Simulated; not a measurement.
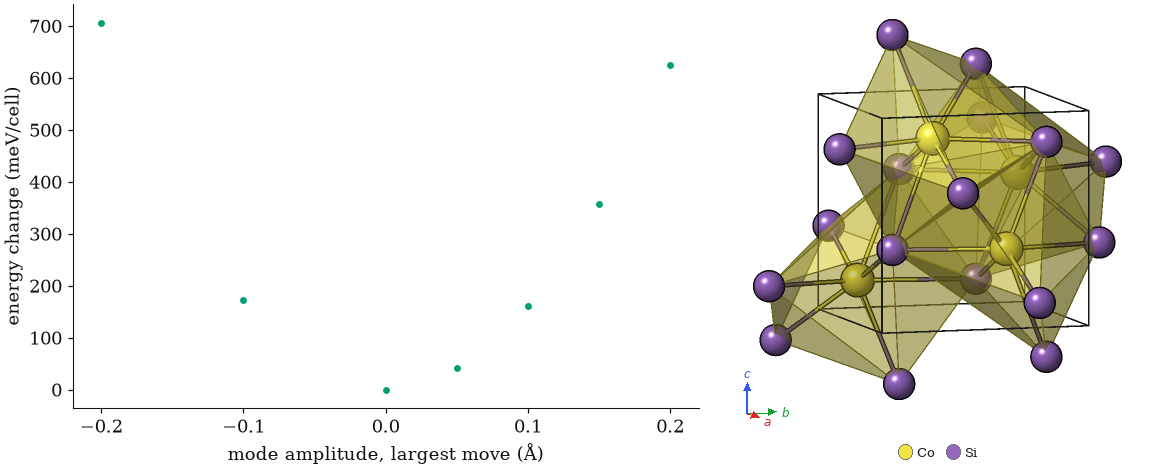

Plotted: energy change against mode amplitude for CoSi, space group P2_13 (No. 198). The cell is drawn beside the plot.

The given structure:
```yaml
crystal:
  lattice:
    - [4.38583, 0.00000, 0.00000]
    - [0.00000, 4.38583, 0.00000]
    - [0.00000, 0.00000, 4.38583]
  atoms:
    - { symbol: Co, position: [0.14564, 0.14564, 0.14564] }
    - { symbol: Co, position: [0.35436, 0.85436, 0.64564] }
    - { symbol: Co, position: [0.64564, 0.35436, 0.85436] }
    - { symbol: Co, position: [0.85436, 0.64564, 0.35436] }
    - { symbol: Si, position: [0.84333, 0.84333, 0.84333] }
    - { symbol: Si, position: [0.65667, 0.15667, 0.34333] }
    - { symbol: Si, position: [0.34333, 0.65667, 0.15667] }
    - { symbol: Si, position: [0.15667, 0.34333, 0.65667] }
```

Displacement pattern for amplitude 1 (x, y, z for each atom, in the order of the cell):
| atom | x | y | z |
| --- | --- | --- | --- |
| Co1 | 0.58 | 0.58 | 0.58 |
| Co2 | 0.21 | −0.18 | −0.55 |
| Co3 | −0.55 | 0.21 | −0.18 |
| Co4 | −0.18 | −0.55 | 0.21 |
| Si5 | 0.19 | 0.19 | 0.19 |
| Si6 | 0.11 | −0.18 | −0.25 |
| Si7 | −0.25 | 0.11 | −0.18 |
| Si8 | −0.18 | −0.25 | 0.11 |

Method: a normal mode of the cell frozen into a crystal at growing amplitude, by plane-wave density functional theory with PAW datasets, free energies less that of the undisturbed cell; scalar-relativistic. Level: PBEsol, no spin polarisation.

- wave cutoff: 420 eV
- k mesh: 10×10×10
- occupations: Gaussian
- smearing width: 0.15 eV
- k shift: (0, 0, 0) (mesh steps)
- start: relaxed

The point at mode amplitude −0.15 Å is left out of the plot. What does the calculation give there?

| mode amplitude, largest move (Å) | energy change (meV/cell) |
| --- | --- |
| −0.15 | 392.6 |

Keep in mind: no spin polarisation, a magnetic state may lie lower.

Cost: 8 of the runs behind this (PBEsol single point; inputs of 8 atoms) took 22 to 51 s of wall time each (median 36 s), on 2 threads of Arm Neoverse V2. Launch command: `dft run input.yaml --threads 2 --pin off --max-ram 5120MiB --backend cpu --events-out ev --progress --plain --runs-dir out`. The hosts were shared, and the program was a development build.
